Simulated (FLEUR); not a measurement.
# CrB4 (Immm) in FLEUR: band structure with LDA

Aim: the band structure of CrB4 with LDA.

All numbers are computed with FLEUR MaX-R8.1 (later development tree); they aren't measurements. Logs are shortened: lines on timing, memory, paths and dates and some standing lists are left out, and cuts for length are marked.

## Step 1: The crystal as given

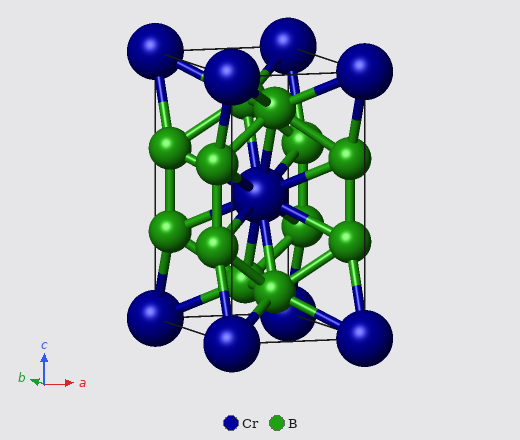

The structure, seen slightly off an axis (chromium blue, boron green).

## Step 2: Band structure, LDA, collinear spin, ferromagnetic start

File inp.xml:

```xml
<?xml version="1.0" encoding="UTF-8" standalone="no"?>
<fleurInput fleurInputVersion="0.39">
   <comment>
      CrB4                                                                                                
   </comment>
   <calculationSetup>
      <cutoffs Kmax="4.8" Gmax="14.9" GmaxXC="14.9" numbands="0"/>
      <scfLoop itmax="60" minDistance="0.00001" maxIterBroyd="15" imix="Anderson" alpha="0.05" precondParam="0.0" spinf="2.0" sdNocoIR="T"/>
      <coreElectrons ctail="T" frcor="F" kcrel="0" coretail_lmax="0"/>
      <xcFunctional name="vwn" relativisticCorrections="F"/>
      <magnetism jspins="2"/>
      <soc l_soc="F" theta="0.0" phi="0.0" spav="F"/>
      <expertModes spex="0" secvar="F"/>
      <geometryOptimization l_f="F" forcealpha="1.0" forcemix="BFGS" epsdisp="0.00001" epsforce="0.00001"/>
      <ldaU l_linMix="F" mixParam="0.05" spinf="1.0"/>
   </calculationSetup>
   <cell>
      <bzIntegration valenceElectrons="26.0" mode="hist" fermiSmearingEnergy="0.00183747">
         <kPointListSelection listName="default-1"/>
         <!-- k-points included here -->
         <xi:include xmlns:xi="http://www.w3.org/2001/XInclude" href="kpts.xml"> </xi:include>
      </bzIntegration>
      <!-- symmetry operations included here -->
      <xi:include xmlns:xi="http://www.w3.org/2001/XInclude" href="sym.xml"> </xi:include>
[... 37 lines left out ...]
         <lo type="SCLO" l="1" n="2" eDeriv="2"/>
         <lo type="SCLO" l="2" n="3" eDeriv="2"/>
      </species>
   </atomSpecies>
   <atomGroups>
      <atomGroup species="Chromium (3.001">
         <relPos label="                   1">.0000000000 .0000000000 .0000000000</relPos>
         <force calculate="T" relaxXYZ="TTT"/>
      </atomGroup>
      <atomGroup species="Boron (B)">
         <relPos label="                   2">-.4626000000 .3441000000 .1933000000</relPos>
         <relPos label="                   3">.4626000000 -.3441000000 -.1933000000</relPos>
         <relPos label="                   4">-.1508000000 -.3441000000 .1933000000</relPos>
         <relPos label="                   5">.1508000000 .3441000000 -.1933000000</relPos>
         <force calculate="T" relaxXYZ="TTT"/>
      </atomGroup>
   </atomGroups>
   <output dos="F" band="F" slice="F">
      <checks vchk="F" cdinf="F"/>
      <bandDOS minEnergy="-.5*Htr" maxEnergy="0.5*Htr" sigma="0.015" storeEVData="T"/>
      <vacuumDOS vacdos="F" integ="F" star="F" nstars="0" locx1="0.0" locy1="0.0" locx2="0.0" locy2="0.0" nstm="0" tworkf="0.0"/>
      <unfoldingBand unfoldBand="F" supercellX="1" supercellY="1" supercellZ="1"/>
      <plotting iplot="0" polar="F">
         <plot TwoD="T" vec1="  1.0  0.0  0.0" vec2="  0.0  1.0  0.0" vec3="  0.0  0.0  1.0" zero="  0.0  0.0  0.0" file="plot"/>
      </plotting>
      <chargeDensitySlicing numkpt="0" minEigenval="0.0" maxEigenval="0.0" nnne="0" pallst="F"/>
      <specialOutput eonly="F"/>
      <moessbauerParams electricFieldGradient="T" isomerShift="T" coreHyperfine="T" valenceHyperfine="T"/>
      <magneticCircularDichroism mcd="F" energyLo="-10.0" energyUp="0.0"/>
   </output>
  <!-- We include the file relax.xml here to enable relaxations (see documentation) -->
  <xi:include xmlns:xi="http://www.w3.org/2001/XInclude" href="relax.xml"> <xi:fallback/> </xi:include>
</fleurInput>
```

File crystal.txt:

```
CrB4
&input cartesian=F /
-1.4358500000  2.3741000000  2.7428000000
1.4358500000  -2.3741000000  2.7428000000
1.4358500000  2.3741000000  -2.7428000000
1.8897261246
1.0 1.0 1.0

5
24 0.0000000000  0.0000000000  0.0000000000 : 3.001
5 0.5374000000  0.3441000000  0.1933000000
5 0.4626000000  0.6559000000  0.8067000000
5 0.8492000000  0.6559000000  0.1933000000
5 0.1508000000  0.3441000000  0.8067000000

&kpt div1=11 div2=11 div3=11 gamma=T /
```

File inp.xml (bands):

```
<?xml version="1.0" encoding="UTF-8" standalone="no"?>
<fleurInput fleurInputVersion="0.39">
   <comment>
      CrB4                                                                                                
   </comment>
   <calculationSetup>
      <cutoffs Kmax="4.8" Gmax="14.9" GmaxXC="14.9" numbands="0"/>
      <scfLoop itmax="60" minDistance="0.00001" maxIterBroyd="15" imix="Anderson" alpha="0.05" precondParam="0.0" spinf="2.0" sdNocoIR="T"/>
      <coreElectrons ctail="T" frcor="F" kcrel="0" coretail_lmax="0"/>
      <xcFunctional name="vwn" relativisticCorrections="F"/>
      <magnetism jspins="2"/>
      <soc l_soc="F" theta="0.0" phi="0.0" spav="F"/>
      <expertModes spex="0" secvar="F"/>
      <geometryOptimization l_f="F" forcealpha="1.0" forcemix="BFGS" epsdisp="0.00001" epsforce="0.00001"/>
      <ldaU l_linMix="F" mixParam="0.05" spinf="1.0"/>
   </calculationSetup>
   <cell>
      <bzIntegration valenceElectrons="26.0" mode="hist" fermiSmearingEnergy="0.00183747">
         <kPointListSelection listName="path-1"/>
         <!-- k-points included here -->
         <xi:include xmlns:xi="http://www.w3.org/2001/XInclude" href="kpts.xml"> </xi:include>
      </bzIntegration>
      <!-- symmetry operations included here -->
      <xi:include xmlns:xi="http://www.w3.org/2001/XInclude" href="sym.xml"> </xi:include>
      <bulkLattice scale="1.0">
[... 35 lines left out ...]
         <lo type="SCLO" l="0" n="2" eDeriv="2"/>
         <lo type="SCLO" l="1" n="2" eDeriv="2"/>
         <lo type="SCLO" l="2" n="3" eDeriv="2"/>
      </species>
   </atomSpecies>
   <atomGroups>
      <atomGroup species="Chromium (3.001">
         <relPos label="                   1">.0000000000 .0000000000 .0000000000</relPos>
         <force calculate="T" relaxXYZ="TTT"/>
      </atomGroup>
      <atomGroup species="Boron (B)">
         <relPos label="                   2">-.4626000000 .3441000000 .1933000000</relPos>
         <relPos label="                   3">.4626000000 -.3441000000 -.1933000000</relPos>
         <relPos label="                   4">-.1508000000 -.3441000000 .1933000000</relPos>
         <relPos label="                   5">.1508000000 .3441000000 -.1933000000</relPos>
         <force calculate="T" relaxXYZ="TTT"/>
      </atomGroup>
   </atomGroups>
   <output dos="F" band="T" slice="F">
      <checks vchk="F" cdinf="F"/>
      <bandDOS minEnergy="-.5*Htr" maxEnergy="0.5*Htr" sigma="0.015" storeEVData="T"/>
      <vacuumDOS vacdos="F" integ="F" star="F" nstars="0" locx1="0.0" locy1="0.0" locx2="0.0" locy2="0.0" nstm="0" tworkf="0.0"/>
      <unfoldingBand unfoldBand="F" supercellX="1" supercellY="1" supercellZ="1"/>
      <plotting iplot="0" polar="F">
         <plot TwoD="T" vec1="  1.0  0.0  0.0" vec2="  0.0  1.0  0.0" vec3="  0.0  0.0  1.0" zero="  0.0  0.0  0.0" file="plot"/>
      </plotting>
      <chargeDensitySlicing numkpt="0" minEigenval="0.0" maxEigenval="0.0" nnne="0" pallst="F"/>
      <specialOutput eonly="F"/>
      <moessbauerParams electricFieldGradient="T" isomerShift="T" coreHyperfine="T" valenceHyperfine="T"/>
      <magneticCircularDichroism mcd="F" energyLo="-10.0" energyUp="0.0"/>
   </output>
  <!-- We include the file relax.xml here to enable relaxations (see documentation) -->
  <xi:include xmlns:xi="http://www.w3.org/2001/XInclude" href="relax.xml"> <xi:fallback/> </xi:include>
</fleurInput>
```

Potentials or basis: all-electron, FLAPW.

Launch:

```sh
$ inpgen -f crystal.txt -profile fastHighL
$ # inp.xml edited to the form shown
$ fleur_MPI
$ fleur_MPI   # second run, on inp.xml (bands)
```

The log of the run:

```text
Welcome to FLEUR        (www.flapw.de)
      MaX-Release 8.1          (www.max-centre.eu)

 ========== k-point set info ==========
 Selected k-point list: default-1
 k-point list type: mesh
 11 x 11 x 11
 Number of k points: 216

 ------------Calculation Setup---------------------------
 Number of MPI-tasks      :            1
 Number of PE/node        :            1
 Number of OMP-threads    :            1
 Most efficient MPI parallelization for:
           1           2           3           4           6           8           9          12          18          24          27          36          54          72         108         216
 Additional eigenvalue parallelization possible
 Number of basis functions:          657
 Approximate size of matrices (H+S) per k-point:         0.006 GB
 --------------------------------------------------------
Nuclear radius smaller than smallest radial mesh point for atom type 2 -- skipping its core isomer shift
Nuclear radius smaller than smallest radial mesh point for atom type 2 -- skipping its isomer shift
 Iteration:     1   Distance:      47.51304774 me/bohr^3
Nuclear radius smaller than smallest radial mesh point for atom type 2 -- skipping its core isomer shift
Nuclear radius smaller than smallest radial mesh point for atom type 2 -- skipping its isomer shift
 Iteration:     2   Distance:      35.52197254 me/bohr^3
Nuclear radius smaller than smallest radial mesh point for atom type 2 -- skipping its core isomer shift
Nuclear radius smaller than smallest radial mesh point for atom type 2 -- skipping its isomer shift
 Iteration:     3   Distance:      22.43766828 me/bohr^3
Nuclear radius smaller than smallest radial mesh point for atom type 2 -- skipping its core isomer shift
Nuclear radius smaller than smallest radial mesh point for atom type 2 -- skipping its isomer shift
 Iteration:     4   Distance:      33.61822426 me/bohr^3
Nuclear radius smaller than smallest radial mesh point for atom type 2 -- skipping its core isomer shift
Nuclear radius smaller than smallest radial mesh point for atom type 2 -- skipping its isomer shift
 Iteration:     5   Distance:      31.83300537 me/bohr^3
Nuclear radius smaller than smallest radial mesh point for atom type 2 -- skipping its core isomer shift
Nuclear radius smaller than smallest radial mesh point for atom type 2 -- skipping its isomer shift
 Iteration:     6   Distance:      28.47335593 me/bohr^3
Nuclear radius smaller than smallest radial mesh point for atom type 2 -- skipping its core isomer shift
Nuclear radius smaller than smallest radial mesh point for atom type 2 -- skipping its isomer shift
 Iteration:     7   Distance:       6.15839345 me/bohr^3
Nuclear radius smaller than smallest radial mesh point for atom type 2 -- skipping its core isomer shift
Nuclear radius smaller than smallest radial mesh point for atom type 2 -- skipping its isomer shift
 Iteration:     8   Distance:       7.12738521 me/bohr^3
Nuclear radius smaller than smallest radial mesh point for atom type 2 -- skipping its core isomer shift
Nuclear radius smaller than smallest radial mesh point for atom type 2 -- skipping its isomer shift
 Iteration:     9   Distance:       5.16532000 me/bohr^3
Nuclear radius smaller than smallest radial mesh point for atom type 2 -- skipping its core isomer shift
Nuclear radius smaller than smallest radial mesh point for atom type 2 -- skipping its isomer shift
 Iteration:    10   Distance:       5.58864831 me/bohr^3
Nuclear radius smaller than smallest radial mesh point for atom type 2 -- skipping its core isomer shift
Nuclear radius smaller than smallest radial mesh point for atom type 2 -- skipping its isomer shift
 Iteration:    11   Distance:       3.22123740 me/bohr^3
Nuclear radius smaller than smallest radial mesh point for atom type 2 -- skipping its core isomer shift
Nuclear radius smaller than smallest radial mesh point for atom type 2 -- skipping its isomer shift
 Iteration:    12   Distance:       3.22234337 me/bohr^3
Nuclear radius smaller than smallest radial mesh point for atom type 2 -- skipping its core isomer shift
Nuclear radius smaller than smallest radial mesh point for atom type 2 -- skipping its isomer shift
 Iteration:    13   Distance:       0.61069121 me/bohr^3
Nuclear radius smaller than smallest radial mesh point for atom type 2 -- skipping its core isomer shift
Nuclear radius smaller than smallest radial mesh point for atom type 2 -- skipping its isomer shift
 Iteration:    14   Distance:       0.60929742 me/bohr^3
Nuclear radius smaller than smallest radial mesh point for atom type 2 -- skipping its core isomer shift
Nuclear radius smaller than smallest radial mesh point for atom type 2 -- skipping its isomer shift
 Iteration:    15   Distance:       0.06751579 me/bohr^3
Nuclear radius smaller than smallest radial mesh point for atom type 2 -- skipping its core isomer shift
Nuclear radius smaller than smallest radial mesh point for atom type 2 -- skipping its isomer shift
 Iteration:    16   Distance:       0.06154232 me/bohr^3
Nuclear radius smaller than smallest radial mesh point for atom type 2 -- skipping its core isomer shift
Nuclear radius smaller than smallest radial mesh point for atom type 2 -- skipping its isomer shift
 Iteration:    17   Distance:       0.02433576 me/bohr^3
Nuclear radius smaller than smallest radial mesh point for atom type 2 -- skipping its core isomer shift
Nuclear radius smaller than smallest radial mesh point for atom type 2 -- skipping its isomer shift
 Iteration:    18   Distance:       0.01929085 me/bohr^3
Nuclear radius smaller than smallest radial mesh point for atom type 2 -- skipping its core isomer shift
Nuclear radius smaller than smallest radial mesh point for atom type 2 -- skipping its isomer shift
 Iteration:    19   Distance:       0.00367044 me/bohr^3
Nuclear radius smaller than smallest radial mesh point for atom type 2 -- skipping its core isomer shift
Nuclear radius smaller than smallest radial mesh point for atom type 2 -- skipping its isomer shift
 Iteration:    20   Distance:       0.00506415 me/bohr^3
Nuclear radius smaller than smallest radial mesh point for atom type 2 -- skipping its core isomer shift
Nuclear radius smaller than smallest radial mesh point for atom type 2 -- skipping its isomer shift
 Iteration:    21   Distance:       0.00203343 me/bohr^3
Nuclear radius smaller than smallest radial mesh point for atom type 2 -- skipping its core isomer shift
Nuclear radius smaller than smallest radial mesh point for atom type 2 -- skipping its isomer shift
 Iteration:    22   Distance:       0.00039487 me/bohr^3
Nuclear radius smaller than smallest radial mesh point for atom type 2 -- skipping its core isomer shift
Nuclear radius smaller than smallest radial mesh point for atom type 2 -- skipping its isomer shift
 Iteration:    23   Distance:       0.00031521 me/bohr^3
Nuclear radius smaller than smallest radial mesh point for atom type 2 -- skipping its core isomer shift
Nuclear radius smaller than smallest radial mesh point for atom type 2 -- skipping its isomer shift
 Iteration:    24   Distance:       0.00011040 me/bohr^3
Nuclear radius smaller than smallest radial mesh point for atom type 2 -- skipping its core isomer shift
Nuclear radius smaller than smallest radial mesh point for atom type 2 -- skipping its isomer shift
 Iteration:    25   Distance:       0.00002374 me/bohr^3
Nuclear radius smaller than smallest radial mesh point for atom type 2 -- skipping its core isomer shift
Nuclear radius smaller than smallest radial mesh point for atom type 2 -- skipping its isomer shift
 Iteration:    26   Distance:       0.00002308 me/bohr^3
Nuclear radius smaller than smallest radial mesh point for atom type 2 -- skipping its core isomer shift
Nuclear radius smaller than smallest radial mesh point for atom type 2 -- skipping its isomer shift
 Iteration:    27   Distance:       0.00000414 me/bohr^3

 ********************************************************************
 Run finished successfully
 Stop message:
   all done
 ********************************************************************
```

Run time: 24 min. Hardware: 1 thread of Intel Xeon Platinum 8488C (Sapphire Rapids), shared host; peak memory 0.15 GiB.

What came out:

```
Free energy                                           : -31224.0409 eV
Band gap along the path                               : none (metal or under the smearing width)
Net moment                                            : 0.00 μB per cell
Valence electrons inside the program's atomic spheres : Cr 12.68; B 1.35 (radii Cr 2.18, B 1.5 bohr)
```

Levels at the corners of the path, in eV from the Fermi level:
Spin up:
```
point  band 11  band 12  band 13  band 14  band 15  band 16
    Γ    -2.58    -2.30    -0.75     3.25     4.01     4.09
    X    -3.14    -2.04    -0.33     1.05     1.77     2.37
    L    -3.15    -1.90    -0.32     1.06     1.63     2.49
    T    -4.37    -1.67    -0.50     0.89     1.54     2.88
    W    -3.27    -2.71    -1.16     1.37     1.43     3.12
    R    -3.98    -3.58    -1.81     1.47     2.88     2.92
   X1    -3.14    -2.04    -0.33     1.05     1.77     2.37
    Z    -1.67    -0.71     0.01     0.09     0.69     2.94
    Γ    -2.58    -2.30    -0.75     3.25     4.01     4.09
    Y    -1.69    -0.47    -0.30    -0.05     1.09     2.86
    S    -2.76    -1.97    -0.15     0.21     2.66     3.61
    W    -3.27    -2.71    -1.16     1.37     1.43     3.12
   L1    -3.15    -1.90    -0.32     1.06     1.63     2.49
    Y    -1.69    -0.47    -0.30    -0.05     1.09     2.86
   Y1    -1.69    -0.47    -0.30    -0.05     1.09     2.86
    Z    -1.67    -0.71     0.01     0.09     0.69     2.94
```
Spin down:
```tsv
point	band 11	band 12	band 13	band 14	band 15	band 16
Γ	-2.58	-2.30	-0.75	3.25	4.01	4.09
X	-3.14	-2.04	-0.33	1.05	1.77	2.37
L	-3.15	-1.90	-0.32	1.06	1.63	2.49
T	-4.37	-1.67	-0.50	0.89	1.54	2.88
W	-3.27	-2.71	-1.16	1.37	1.43	3.12
R	-3.98	-3.58	-1.81	1.47	2.88	2.92
X1	-3.14	-2.04	-0.33	1.05	1.77	2.37
Z	-1.67	-0.71	0.01	0.09	0.69	2.94
Γ	-2.58	-2.30	-0.75	3.25	4.01	4.09
Y	-1.69	-0.47	-0.30	-0.05	1.09	2.86
S	-2.76	-1.97	-0.15	0.21	2.66	3.61
W	-3.27	-2.71	-1.16	1.37	1.43	3.12
L1	-3.15	-1.90	-0.32	1.06	1.63	2.49
Y	-1.69	-0.47	-0.30	-0.05	1.09	2.86
Y1	-1.69	-0.47	-0.30	-0.05	1.09	2.86
Z	-1.67	-0.71	0.01	0.09	0.69	2.94
```

Core levels (eV from the Fermi level):
| atom | levels |
| --- | --- |
| 1 Cr | 1s1/2 -5862.9, 2s1/2 -663.4, 2p1/2 -563.9, 2p3/2 -555.3 |
| 2 B | 1s1/2 -171.0 |
| 3 B | 1s1/2 -171.0 |
| 4 B | 1s1/2 -171.0 |
| 5 B | 1s1/2 -171.0 |

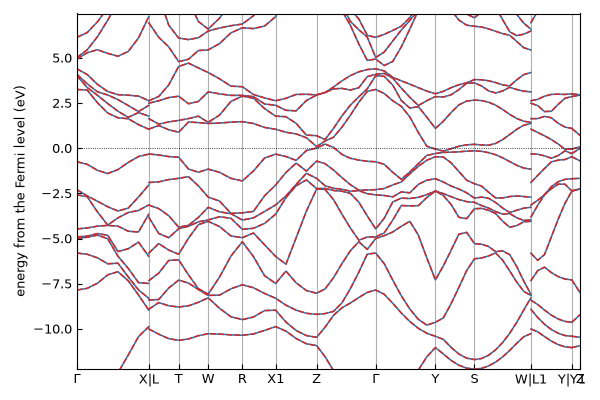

Bands along the path; spin up solid blue, spin down dashed red. Deeper bands lie below the picture.

Caveat: the starting moments collapsed, and a magnetic state may lie lower.
